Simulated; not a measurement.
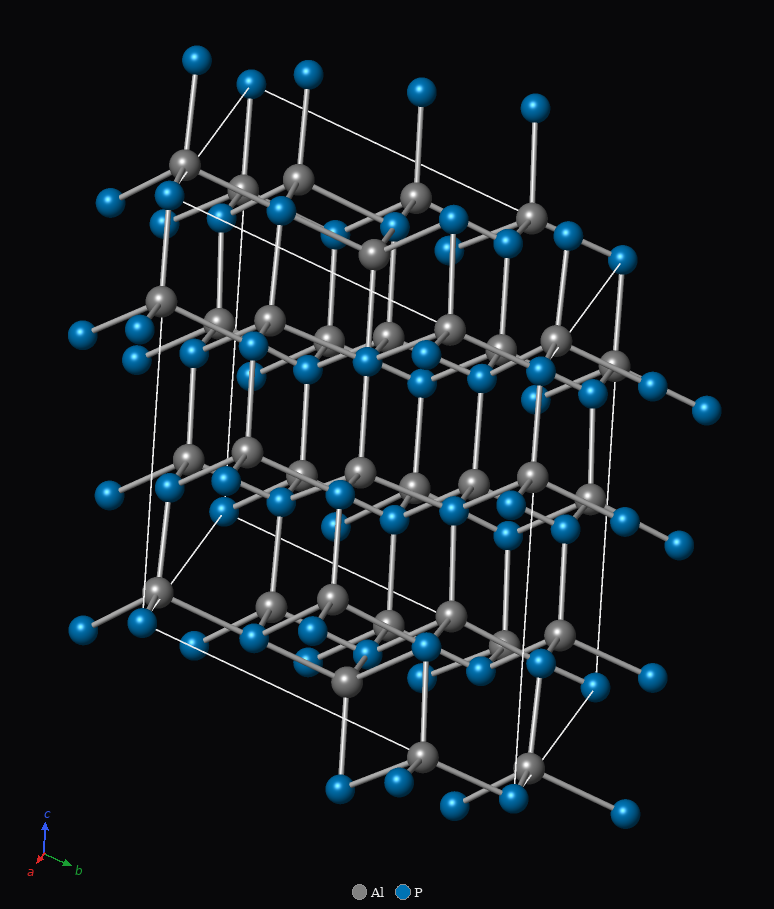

Ball-and-stick drawing of the structure, looking slightly off an axis. The simulation cell is outlined; an atom on or near a face, edge or corner is repeated at each equivalent position. Some atoms of the next cells are drawn as well.

The composition is Al$_{17}$P$_{16}$.

> What lies around Al?

Four P in a tetrahedral arrangement.

> Is the bonded network molecular, chain-like, layered or three-dimensional?

The bonds build a three-dimensional framework.

The structure comes from a structure listed in the Materials Project, repeated into a supercell with a point defect put in. The atoms were relaxed in a fixed cell with DFT PBE, scalar-relativistic, plane waves, PAW.

Run time: the PBE relaxation behind this (33 atoms in its input) took 95 s (wall time) on 4 threads of Intel Xeon Platinum 8259CL (Skylake/Cascade Lake), with a peak memory of 1.8 GiB. The host was shared, and the program was a development build.
